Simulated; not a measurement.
## Au: geometry relaxation

System: Au (2 atoms in the cell).
Method: DFT PBE, scalar-relativistic, plane waves, PAW, no spin polarisation.

The structure derives from a Materials Project entry. It belongs to a series of runs on one base structure; here: volume × 1.02, shape and atoms relaxed.

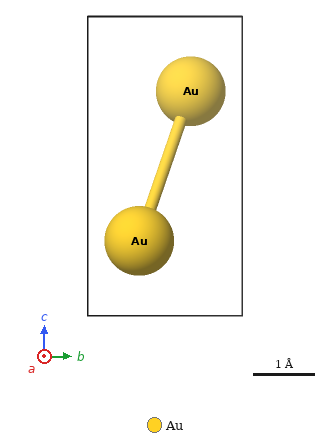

Fig. 1: The input geometry (ball-and-stick view of the cell of the calculation, along the a axis). Near neighbours in the crystal (not all of them lie inside the picture): Au has 12 Au at 2.94 to 2.99 Å.

### Results in brief

```tsv
quantity	value
outcome	converged
space group (tolerance 0.01 Å)	P6₃/mmc (194)
electrons treated	38
free energy	−26298.6581 eV
Fermi energy	18.632 eV
gap on the k-point mesh	none (metallic)
pressure	−2.56 GPa
final volume	36.74 Å³
largest force (length of the vector) at the end	under 0.001 eV/Å
final cell	a = 2.934 Å, b = 2.934 Å, c = 4.929 Å, α = 90.00°, β = 90.00°, γ = 120.00°
hardware	1 thread of Intel Xeon @ 2.50GHz (Skylake/Cascade Lake), 189 GiB of memory available, shared host
wall time	2 min
peak memory	0.59 GiB
```

### Remarks

Results for this metal are sensitive to the k-point mesh. Spin–orbit coupling is left out, which matters for Au.

### Input
```yaml
crystal:
  lattice:
    - [1.4678854327, -2.5426420385, 0.0]
    - [1.4678854327, 2.5426420385, 0.0]
    - [0.0, 0.0, 4.9217250301]
  atoms:
    - { symbol: Au, position: [0.666636379, 0.333363621, 0.25] }
    - { symbol: Au, position: [0.333363621, 0.666636379, 0.75] }
basis:
  ecutwfc: 420
kpoints:
  mp_grid: { grid: [16, 16, 10] }
hamiltonian:
  xc: pbe
scf:
  occupations: { method: fermi_dirac, width: 0.15 }
output:
  forces: true
  stress: true
  eigenvalues: true
  write_density: true
  write_potential: true
  elf: true
  volumetric_format: npy
relax:
  adjacent_minimum: "off"
  f_tol: 0.001
  max_steps: 60
  cell: { stress_tol: 0.01, fix: [volume] }
```

Command:
```bash
dft run input.yaml --threads 1 --pin off --max-ram 3072MiB --backend cpu --events-out ev --progress --plain --runs-dir out
```

### The program's output
```
Engine: dft, x86_64-unknown-linux-gnu
Pseudopotentials: kind: paw
Pseudopotential: Au, paw, valence charge 19, recommended cutoff 420 eV (normal), Au.paw
Functional definition: PBE
  parameter kappa = 0.804
  parameter beta = 0.06672455060314922
  exchange = pbe_x(kappa = kappa, mu = beta*pi^2/3)
  correlation = pbe_c(beta = beta)
Crystal: 2 atoms, lattice volume = 36.739 Å³
Basis set: ecut = 420 eV, 701 PW (Γ), exchange–correlation on 40×40×72 points (8 copies of the dense FFT grid, shifted against one another)
Bands: 23, of which v1, the nominal top of the filled ones, is band 19 counted from 1 (18 counted from 0)
Symmetry: 8 space group operations
Space group: Cmcm (ITA 63), of the structure as read, at distance tolerance 3.3e-5 Å
k-points: 438 of 2560
Non-local potential: Au, projectors of the file, l = 0: 3, l = 1: 2, l = 2: 2, l = 3: 1
PAW form: soft (Blöchl's): semilocal exchange-correlation on the pseudo side does not see the compensation charge
PAW one-centre angular grid: Au, 590 points (default); XC on 64 Gauss nodes
Initial density: superposition of atomic densities (neutral atoms: chi_scale 0, normalization atom), corrected by the library's trained network
Initial wavefunctions: pseudopotential atomic-orbital guess
Functional: x = pbe(κ = 0.804, μ = 0.2195149727645171), c = pbe(β = 0.06672455060314922)
SCF iter   1: F=—  HF=-26298.656330 eV  |F-HF|=—  |Δ(HF+E_count)|=         —  Δρ=1.85e-3  dr2=2.98e-4  ethr=1.77e-3  ⟨swp⟩=4.4  Hψ=37018  notcnv=0
preconditioner: auto → Kerker (q_TF=auto, 2.744 Å⁻¹)  [metal: Δε(μ)=0.106 eV  Ē_g=10.391 eV  σ=0.150 eV  W_gap=0.17  n_scr=10 (ndim 8)  ℏωp=28.7 eV  f_vac=0.000  D(μ)=0.67/eV (n_scr^D=2)]
SCF iter   2: F=—  HF=-26298.657803 eV  |F-HF|=—  |Δ(HF+E_count)|=   1.47e-3  Δρ=1.09e-3  dr2=1.08e-4  ethr=7.85e-7  ⟨swp⟩=2.4  Hψ=22360  notcnv=0
SCF iter   3: F=—  HF=-26298.658088 eV  |F-HF|=—  |Δ(HF+E_count)|=   2.85e-4  Δρ=8.30e-5  dr2=8.63e-7  ethr=2.83e-7  ⟨swp⟩=2.0  Hψ=14953  notcnv=0
SCF iter   4: F=—  HF=-26298.658084 eV  |F-HF|=—  |Δ(HF+E_count)|=   3.44e-6  Δρ=2.73e-5  dr2=4.68e-8  ethr=2.27e-9  ⟨swp⟩=2.0  Hψ=15040  notcnv=0
iter 5 did not close the SCF: its close was put off for the readings that it lacked (scf_convergence_deferred on its scf_iter line)
SCF iter   5: F=-26298.658084 eV  HF=-26298.658084 eV  |F-HF|=8.29e-10  |Δ(HF+E_count)|=   1.73e-7  Δρ=2.61e-6  dr2=1.15e-9  ethr=1.23e-10  ⟨swp⟩=2.0  Hψ=14900  notcnv=0
SCF iter   6: F=-26298.658084 eV  HF=-26298.658084 eV  |F-HF|=2.18e-11  |Δ(HF+E_count)|=  9.79e-10  Δρ=5.79e-7  dr2=9.32e-11  ethr=3.03e-12  ⟨swp⟩=4.2  Hψ=51743  notcnv=0
SCF 1 converged in 6 iterations: F = -26298.658084 eV  dr2 = 9.32e-11
  greatest PAW one-centre occupation: 1.000 electrons in one spin orbital (limit 2), on the Au atom at site 1 (counted from 0), in its partial waves of l = 0
relax step   1: F+E_penalty+E_count = -26298.65808442 eV  Δ(F+E_penalty+E_count) = +0.000e0 eV  max|allowed force component| = 8.593e-5 eV/Å  Δτ_max = 0.0000 Å  P = -2.568 GPa  Ω = 36.739 Å³  fix = [volume]  reactions: volume -2.568 GPa  (6 SCF iters, dr2 threshold 1.00e-7 eV, accepted)
Initial density: handed on by an earlier stage of this run
Initial wavefunctions: those handed on with the density
iter 1 solved again at ethr=2.49e-8 eV; its pass at ethr=3.10e-3 eV (dr2=9.47e-6 eV) is discarded
SCF iter   1: F=—  HF=-26298.658105 eV  |F-HF|=—  |Δ(HF+E_count)|=         —  Δρ=8.51e-5  dr2=9.57e-7  ethr=2.49e-8  ⟨swp⟩=2.2  Hψ=47055  notcnv=0
preconditioner: auto → Kerker (q_TF=auto, 2.744 Å⁻¹)  [metal: Δε(μ)=0.105 eV  Ē_g=10.393 eV  σ=0.150 eV  W_gap=0.17  n_scr=10 (ndim 8)  ℏωp=28.7 eV  f_vac=0.000  D(μ)=0.67/eV (n_scr^D=2)]
SCF iter   2: F=—  HF=-26298.658102 eV  |F-HF|=—  |Δ(HF+E_count)|=   2.83e-6  Δρ=4.93e-5  dr2=3.30e-7  ethr=2.52e-9  ⟨swp⟩=1.6  Hψ=10946  notcnv=0
SCF iter   3: F=-26298.658102 eV  HF=-26298.658102 eV  |F-HF|=1.59e-9  |Δ(HF+E_count)|=   1.47e-8  Δρ=3.78e-6  dr2=2.49e-9  ethr=4.81e-11  ⟨swp⟩=5.5  Hψ=63573  notcnv=0
SCF 2 converged in 3 iterations: F = -26298.658102 eV  dr2 = 2.49e-9
relax step   2: F+E_penalty+E_count = -26298.65810245 eV  Δ(F+E_penalty+E_count) = -1.802e-5 eV  max|allowed force component| = 4.976e-5 eV/Å  Δτ_max = 0.0001 Å  P = -2.563 GPa  Ω = 36.739 Å³  energy of the carried Pulay correction = +4.443e-7 eV  fix = [volume]  reactions: volume -2.563 GPa  (3 SCF iters, dr2 threshold 1.83e-8 eV, accepted)
Basis set: ecut = 420 eV, 713 PW (Γ), exchange–correlation on 40×40×72 points (8 copies of the dense FFT grid, shifted against one another)
iter 1 solved again at ethr=1.24e-8 eV; its pass at ethr=3.10e-3 eV (dr2=4.73e-6 eV) is discarded
SCF iter   1: F=—  HF=-26298.658108 eV  |F-HF|=—  |Δ(HF+E_count)|=         —  Δρ=6.01e-5  dr2=4.93e-7  ethr=1.24e-8  ⟨swp⟩=2.2  Hψ=47049  notcnv=0
preconditioner: auto → Kerker (q_TF=auto, 2.744 Å⁻¹)  [metal: Δε(μ)=0.104 eV  Ē_g=10.394 eV  σ=0.150 eV  W_gap=0.17  n_scr=10 (ndim 8)  ℏωp=28.7 eV  f_vac=0.000  D(μ)=0.67/eV (n_scr^D=2)]
SCF iter   2: F=—  HF=-26298.658106 eV  |F-HF|=—  |Δ(HF+E_count)|=   1.28e-6  Δρ=3.50e-5  dr2=1.72e-7  ethr=1.30e-9  ⟨swp⟩=1.6  Hψ=11030  notcnv=0
SCF iter   3: F=-26298.658106 eV  HF=-26298.658106 eV  |F-HF|=7.35e-10  |Δ(HF+E_count)|=  6.51e-10  Δρ=2.95e-6  dr2=1.73e-9  ethr=8.18e-12  ⟨swp⟩=5.3  Hψ=62711  notcnv=0
SCF 3 converged in 3 iterations: F = -26298.658106 eV  dr2 = 1.73e-9
relax step   3: F+E_penalty+E_count = -26298.65810638 eV  Δ(F+E_penalty+E_count) = -3.936e-6 eV  max|allowed force component| = 1.057e-5 eV/Å  Δτ_max = 0.0001 Å  P = -2.559 GPa  Ω = 36.739 Å³  energy of the carried Pulay correction = +7.561e-7 eV  fix = [volume]  reactions: volume -2.559 GPa  (3 SCF iters, dr2 threshold 3.11e-9 eV, accepted)
Initial wavefunctions: pseudopotential atomic-orbital guess (no wavefunctions were taken with the density)
iter 1 solved again at ethr=7.85e-10 eV; its pass at ethr=3.10e-3 eV (dr2=2.98e-7 eV) is discarded
SCF iter   1: F=—  HF=-26298.658100 eV  |F-HF|=—  |Δ(HF+E_count)|=         —  Δρ=8.51e-5  dr2=5.64e-8  ethr=7.85e-10  ⟨swp⟩=4.1  Hψ=73077  notcnv=0
SCF iter   2: F=—  HF=-26298.658105 eV  |F-HF|=—  |Δ(HF+E_count)|=   5.18e-6  Δρ=4.33e-5  dr2=1.48e-8  ethr=1.49e-10  ⟨swp⟩=1.0  Hψ=10074  notcnv=0
SCF iter   3: F=—  HF=-26298.658108 eV  |F-HF|=—  |Δ(HF+E_count)|=   2.67e-6  Δρ=4.31e-7  dr2=6.24e-11  ethr=3.89e-11  ⟨swp⟩=1.0  Hψ=10074  notcnv=0
SCF iter   4: F=—  HF=-26298.658108 eV  |F-HF|=—  |Δ(HF+E_count)|=  1.09e-11  Δρ=1.57e-7  dr2=9.03e-12  ethr=1.64e-13 (applied; sched 1.00e-12)  ⟨swp⟩=2.4  Hψ=14495  notcnv=0
SCF iter   5: F=-26298.658108 eV  HF=-26298.658108 eV  |F-HF|=0.00e0  |Δ(HF+E_count)|=    0.00e0  Δρ=2.82e-8  dr2=1.51e-13  ethr=1.00e-12  ⟨swp⟩=3.4  Hψ=43634  notcnv=0
SCF 4 converged in 5 iterations: F = -26298.658108 eV  dr2 = 1.51e-13
relax step   4: F+E_penalty+E_count = -26298.65810802 eV  Δ(F+E_penalty+E_count) = -1.642e-6 eV  max|allowed force component| = 9.826e-6 eV/Å  Δτ_max = 0.0000 Å  P = -2.559 GPa  Ω = 36.739 Å³  fix = [volume]  reactions: volume -2.559 GPa  stress off target by 4.67e-4 GPa on what of the cell is left free  SCF on the basis re-selected at this cell (its energy is not comparable with the rows above)  (5 SCF iters)
```

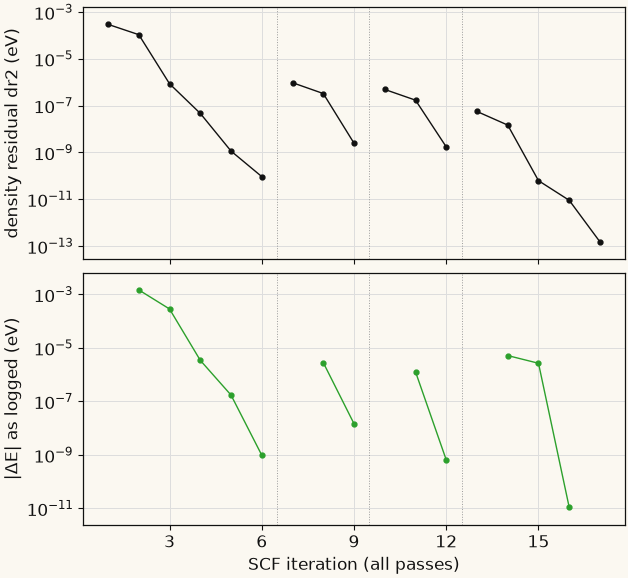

Fig. 2: Convergence of the self-consistent field: density residual dr2 and size of the energy change against the SCF iteration. The dotted lines part the SCF passes of the relaxation: geometry steps, rejected trials and re-solves on a re-selected basis. The passes take 6, 3, 3 and 5 iterations.

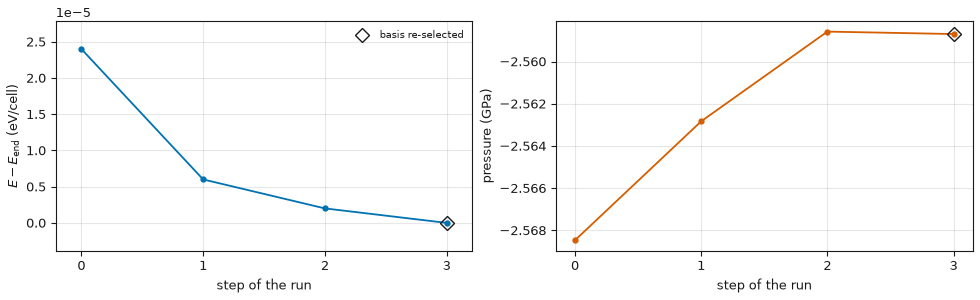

Fig. 3: Progress of the relaxation, step by step (the first geometry is step 0 here and step 1 in the log). Over 2 geometry steps the energy falls by next to nothing (0.0 meV per cell of the calculation). Pressure: −2.57 GPa at the start and −2.56 GPa at the end. The atoms keep their places relative to the cell (all moves are under 0.005 Å). The space group stays P6_3/mmc (No. 194). A last SCF at the same geometry on a re-selected plane-wave basis shifts the energy by next to nothing (0.0 meV per cell of the calculation). (Atoms are counted from 1 in the order of the input.)

```
basis re-selected at this cell: Δ(F+E_penalty+E_count) = -1.642e-6 eV, ΔP = -0.000 GPa vs the last step (what re-selecting the basis moved, of the pressure what is left beyond the Pulay correction that the steps carried, after the strain that the cell walked since its last selection, with what the two solves' SCF thresholds leave and, on support functions, any second-order correction that the steps lacked; it is no measure of the basis error at this ecutwfc). This SCF's stress stands 4.67e-4 GPa from its target on what of the cell is left free (relax.cell.stress_tol is 1.00e-2 GPa) and its largest allowed force component is 9.83e-6 eV/Å (relax.f_tol is 1.00e-3 eV/Å): within both
SCF converged after 5 iterations
Free energy (F): -26298.658108 eV
Harris-Foulkes:  -26298.658108 eV  (|F-HF|=0.00e0)
Internal energy: -26298.610065 eV  (E = F + TS)
E sigma→0 (E₀):  -26298.634086 eV
Entropy (-TS):   -0.048043 eV (-24.022 meV/atom)
Fermi energy:    18.632136 eV
--- Per-component energies (eV) ---
  E_band       = -477.639595
  E_kinetic    = 1207.542283
  E_local      = -3632.402344  (includes V_loc(G=0)·N_el)
  E_nonlocal   = 148.865086
  E_hartree    = 1535.313060
  E_xc         = -454.909666
  E_vxc        = -548.940080  (∫ρ·V_xc dr)
  E_paw        = -19413.557695  (= ΣΔE_a)
  E_vpaw       = -723.333437  (= ΣTr[D̂ρ^β])
  E_aug_tail   = 0.002764  (compensation charges beyond the density's cutoff)
  E_ewald      = -5689.463553
  E_smearing   = -0.048043  (= −TS)
  E_closure    = -0.000000  (closes the sum)
  Σ components = -26298.658108   (vs F -26298.658108, Δ=0.00e0)
--- Forces (eV/Å), atoms counted from 1 ---
  atom   1  Au     0.00000000    -0.00000983     0.00000000
  atom   2  Au    -0.00000000     0.00000983    -0.00000000
  max |Σ_I F_I| component: 0.00e0 eV/Å
--- Stress (GPa, compression-positive) ---
       -2.558232       0.000000      -0.000000
        0.000000      -2.558985       0.000000
       -0.000000       0.000000      -2.558880
  P = ⅓ Tr σ = -2.5587 GPa (-25.587 kbar)
--- Band table (eV; the first three rows and the last of 438) ---
  k-point 0: bands = ["-86.5410", "-86.5343", "-38.0565", "-37.9359", "-37.9359", "-37.9150", "-37.9150", "-37.9101", "9.5411", "11.8919", "14.1761", "14.4295", "14.4299", "14.7015", "14.7018", "15.3212", "15.3214", "16.5239", "16.5240", "17.8302", "20.9741", "33.2096", "34.2285"]
  k-point 1: bands = ["-86.5408", "-86.5344", "-38.0530", "-37.9354", "-37.9354", "-37.9155", "-37.9155", "-37.9137", "9.6188", "11.8868", "14.1590", "14.4116", "14.4120", "14.6797", "14.6801", "15.3768", "15.3771", "16.5125", "16.5126", "17.2525", "21.7063", "32.9984", "34.3527"]
  k-point 2: bands = ["-86.5404", "-86.5349", "-38.0427", "-37.9339", "-37.9339", "-37.9242", "-37.9170", "-37.9170", "9.8467", "11.8578", "14.1154", "14.3760", "14.3765", "14.6209", "14.6212", "15.5217", "15.5219", "16.2195", "16.4739", "16.4739", "23.2109", "32.5702", "34.3023"]
  k-point 437: bands = ["-86.5315", "-86.5315", "-38.0758", "-38.0758", "-37.9606", "-37.9606", "-37.9545", "-37.9545", "12.2762", "12.2762", "13.2516", "13.2516", "15.4314", "15.4314", "16.3532", "16.3532", "16.8996", "16.8996", "19.2479", "19.2479", "22.2343", "22.2343", "31.5152"]
--- Relaxed structure (3 steps of the walk, 3 accepted, 1 SCFs on fresh bases) ---
  F+E_penalty+E_count = -26298.65810802 eV   max|allowed force component| = 9.826e-6 eV/Å   (the final SCF, on the basis selected at the relaxed cell)
  cell:  # Å, volume = 36.7388 Å³
    - [1.4668583749192543, -2.5407656148844504, 0.0]
    - [1.4668583749192543, 2.5407656148844504, 0.0]
    - [0.0, 0.0, 4.928808470732084]
  atoms:
    - { symbol: Au, position: [0.6666600301335592, 0.3333399698664406, 0.25] }
    - { symbol: Au, position: [0.3333399698664406, 0.6666600301335592, 0.75] }
```

### Trajectory as extended XYZ (Å, eV, eV/Å), 4 frames, from step=1 to step=4
```
2
Lattice="1.4679 -2.5426 0.0000 1.4679 2.5426 0.0000 0.0000 0.0000 4.9217" Properties=species:S:1:pos:R:3:forces:R:3 step=1 energy=-26298.65808 pressure_GPa=-2.57
Au    1.4679   -0.8474    1.2304    0.0000  -0.0001   0.0000
Au    1.4679    0.8474    3.6913    0.0000   0.0001   0.0000
2
Lattice="1.4673 -2.5416 0.0000 1.4673 2.5416 0.0000 0.0000 0.0000 4.9259" Properties=species:S:1:pos:R:3:forces:R:3 step=2 energy=-26298.65810 pressure_GPa=-2.56
Au    1.4673   -0.8471    1.2315    0.0000  -0.0001   0.0000
Au    1.4673    0.8471    3.6944    0.0000   0.0001   0.0000
2
Lattice="1.4669 -2.5408 0.0000 1.4669 2.5408 0.0000 0.0000 0.0000 4.9288" Properties=species:S:1:pos:R:3:forces:R:3 step=3 energy=-26298.65811 pressure_GPa=-2.56
Au    1.4669   -0.8469    1.2322    0.0000   0.0000   0.0000
Au    1.4669    0.8469    3.6966    0.0000   0.0000   0.0000
2
Lattice="1.4669 -2.5408 0.0000 1.4669 2.5408 0.0000 0.0000 0.0000 4.9288" Properties=species:S:1:pos:R:3:forces:R:3 step=4 energy=-26298.65811 pressure_GPa=-2.56
Au    1.4669   -0.8469    1.2322    0.0000   0.0000   0.0000
Au    1.4669    0.8469    3.6966    0.0000   0.0000   0.0000
```

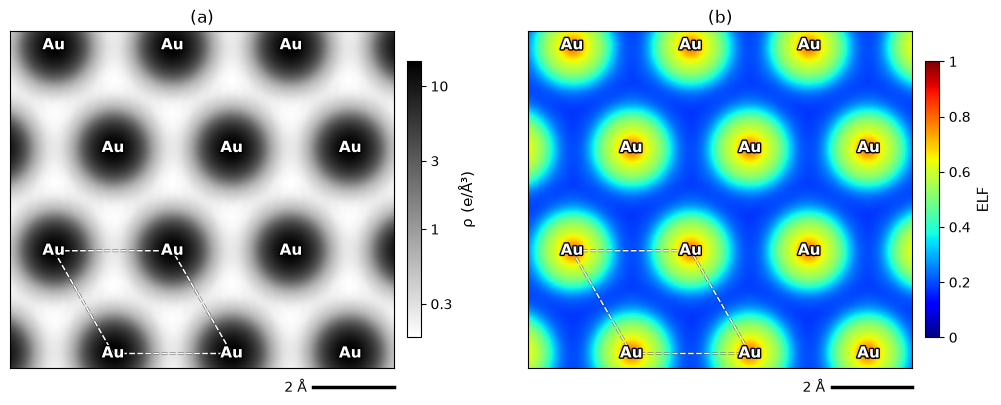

Fig. 4: (a) valence charge density (pseudo); (b) ELF on the (001) plane of the conventional cell. Au–Au (2.93 Å): ρ at the midpoint is about 0.25 e/Å³; the ELF is about 0.20 at the midpoint (no localised pair between them). Away from the nuclei the density in this plane falls to 0.17 e/Å³ at its lowest. The strong features right at Au lie inside the PAW spheres (semicore, d or f shells) and say nothing about bonding. In a PAW calculation such maps are meaningful between the atoms, not at the nuclei.

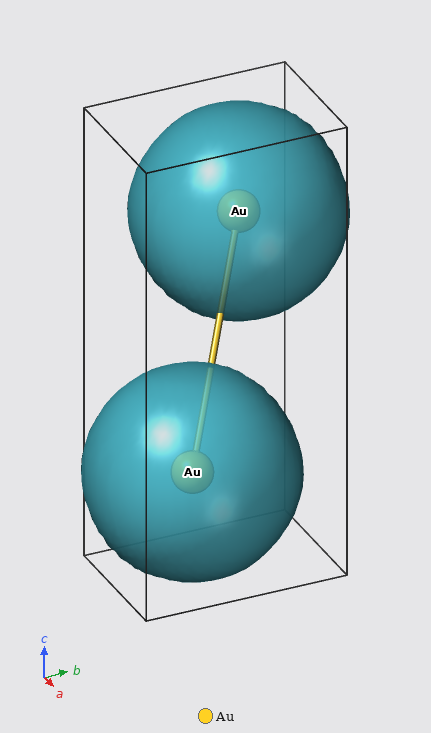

Fig. 5: Isosurface of the valence charge density (pseudo) at 0.4 e/Å³ (cyan), seen slightly off an axis. Sticks mark near contacts. The outline is the cell set on symmetry axes. At this value the density breaks into separate islands; it holds about 85 % of the electrons treated as valence (semicore included). It is pinched off along the Au–Au (2.93 Å) and Au–Au (2.99 Å) contacts. On the grid the lowest density along these lines, outside the cores, is 0.26 e/Å³ (Au–Au, 2.93 Å) and 0.24 e/Å³ (Au–Au, 2.99 Å).
